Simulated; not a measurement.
Read the following structure.

```
Rh
1.0
     2.83743    0.00000    0.00000
     0.00000    2.83743    0.00000
     0.00000    0.00000    3.57267
Rh
2
Direct
  0.00000 0.00000 0.00000
  0.50000 0.50000 0.50000
```

### Characterise the structure given above.

The element is rhodium. The symmetry is that of I4/mmm (No. 139), on a body-centred tetragonal lattice. The cell holds two atoms. Around each Rh lie twelve Rh in a cuboctahedral arrangement at 2.69 to 2.84 Å. The bonds build a three-dimensional framework.

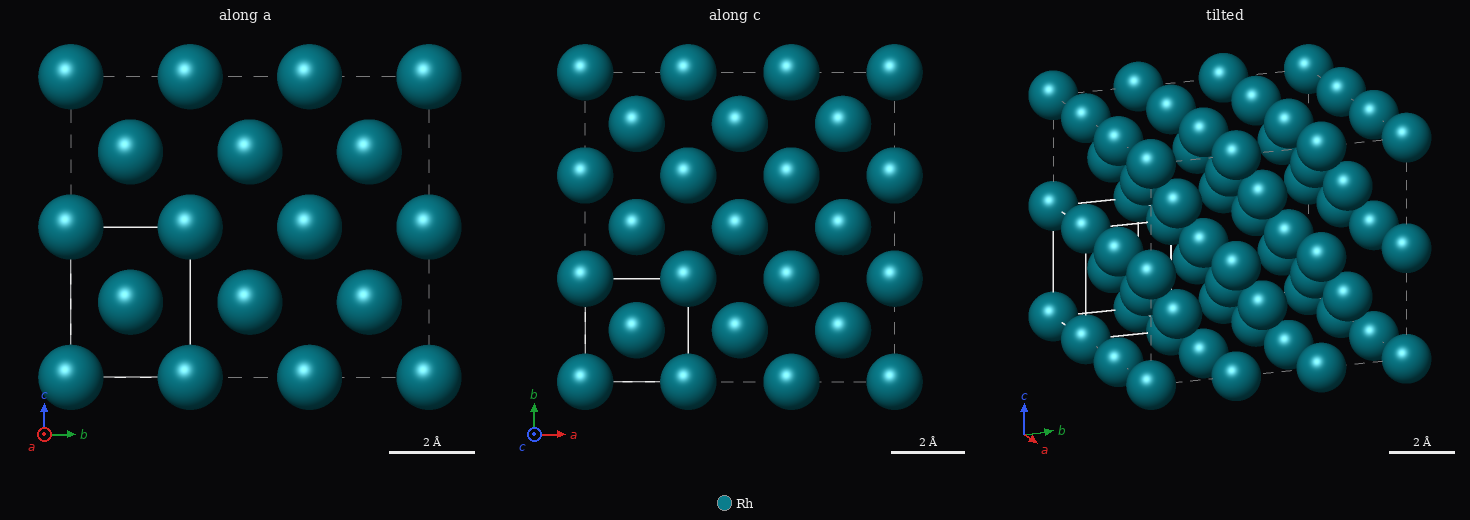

A spheres-only rendering, viewed along the a axis, along the c axis and slightly off an axis. One conventional unit cell is drawn solid; the view covers 3×3×2 cells. Colours: rhodium blue.

The structure comes from a structure based on an entry of the Materials Project. It was relaxed with the program, DFT PBEsol, scalar-relativistic, plane waves, PAW under a constraint or pressure on the cell, so some stress remains.

At this level of theory the cell isn't at rest (stretched, at -14 GPa), so its distances can differ from those at equilibrium, the more so the softer the solid.

The PBEsol cell relaxation behind this (2 atoms in its input) took 22 s on 4 threads of Arm Neoverse V1, with a peak memory of 0.51 GiB. The command was `dft run input.yaml --threads 4 --pin off --max-ram 8192MiB --backend cpu --events-out ev --progress --plain --runs-dir out`. The host was shared with other jobs. The program was a development build.
